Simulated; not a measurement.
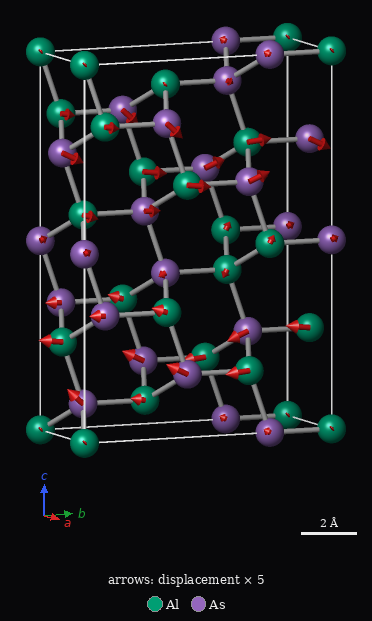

This is a relaxation of an interface cell of composition AlAs. The starting structure is drawn; red arrows show the displacements (the part carried along by the change of the cell is left out), 5 times their true length.

Style: ball-and-stick. Shown: the cell of the calculation, slightly off an axis.

Case: antiphase boundary on (2 1 1), species swapped.

Theory: DFT PBE, scalar-relativistic, plane waves, PAW.

The input:
```yaml
crystal:
  lattice:
    - [4.0500341478, 0.0, 0.0]
    - [0.0, 9.9205171029, 0.0]
    - [0.0, 0.0, 14.0297298327]
  atoms:
    - { symbol: Al, position: [0.0, 0.0, 0.0] }
    - { symbol: Al, position: [0.0, 0.3333333333, 0.3333333333] }
    - { symbol: As, position: [0.5, 0.75, 0.25] }
    - { symbol: Al, position: [0.0, 0.6666666667, 0.1666666667] }
    - { symbol: As, position: [0.5, 0.0833333333, 0.0833333333] }
    - { symbol: As, position: [0.5, 0.4166666667, 0.4166666667] }
    - { symbol: Al, position: [0.5, 0.0, 0.25] }
    - { symbol: Al, position: [0.0, 0.75, 0.5] }
    - { symbol: As, position: [0.0, 0.0833333333, 0.3333333333] }
    - { symbol: Al, position: [0.5, 0.3333333333, 0.0833333333] }
    - { symbol: Al, position: [0.5, 0.6666666667, 0.4166666667] }
    - { symbol: As, position: [0.0, 0.4166666667, 0.1666666667] }
    - { symbol: As, position: [0.0, 0.0, 0.5] }
    - { symbol: As, position: [1.0, 0.3333333333, 0.8333333333] }
    - { symbol: Al, position: [0.5, 0.75, 0.75] }
    - { symbol: As, position: [1.0, 0.6666666667, 0.6666666667] }
    - { symbol: Al, position: [0.5, 0.0833333333, 0.5833333333] }
    - { symbol: Al, position: [0.5, 0.4166666667, 0.9166666667] }
    - { symbol: As, position: [0.5, 0.0, 0.75] }
    - { symbol: As, position: [0.0, 0.75, 0.0] }
    - { symbol: Al, position: [0.0, 0.0833333333, 0.8333333333] }
    - { symbol: As, position: [0.5, 0.3333333333, 0.5833333333] }
    - { symbol: As, position: [0.5, 0.6666666667, 0.9166666667] }
    - { symbol: Al, position: [1.0, 0.4166666667, 0.6666666667] }
basis:
  ecutwfc: 420
kpoints:
  mp_grid: { grid: [8, 4, 2] }
hamiltonian:
  xc: pbe
scf:
  occupations: { method: gaussian, width: 0.05 }
output:
  forces: true
  stress: true
  eigenvalues: true
  populations: true
  write_density: true
  write_potential: true
  elf: true
  volumetric_format: npy
relax:
  adjacent_minimum: "off"
  f_tol: 0.02
  max_steps: 45
  cell: { fix: [a, b, alpha, beta, gamma], stress_tol: 0.1 }
```

Command:
```bash
dft run input.yaml --threads 4 --pin off --max-ram 11264MiB --backend cpu --events-out ev --progress --plain --runs-dir out
```

Q: What did the optimiser do to the structure, and how much energy did it gain?

A: The energy falls by 0.392 eV per cell of the calculation in 3 accepted moves (4 points after the start). Largest force component: 0.59 eV/Å at the start, 0.012 eV/Å at the end. The pressure goes from 2.06 to 0.80 GPa. The SCF was repeated once at an unchanged geometry on a basis and grid sized afresh for the cell, which shifted the energy by 1.9 meV per cell of the calculation at most. The largest moves relative to the cell, 0.19 Å, are those of Al4, Al7, Al15 and Al24. Al24 goes roughly along +b. By element the largest moves are Al 0.19 Å, As 0.19 Å. Cell: a unchanged at 4.050 Å, b unchanged at 9.921 Å, c 14.030 → 14.260 Å (+1.6 %). Volume +1.6 %. Among the contacts that change: Al10–Al18 2.480 → 2.582 Å, Al8–Al11 2.480 → 2.575 Å, Al18–As23 2.480 → 2.544 Å, Al15–As23 2.480 → 2.525 Å. Among the angles between lasting bonds that change: Al11–Al8–Al11 109.5° → 103.7°, As19–Al15–As23 109.5° → 115.0°, Al8–As16–Al24 109.5° → 104.1°. The run took 85 s on 4 threads of AMD EPYC 9R45 96-Core Processor (Zen 5), on a shared host, peak memory 2.8 GiB.
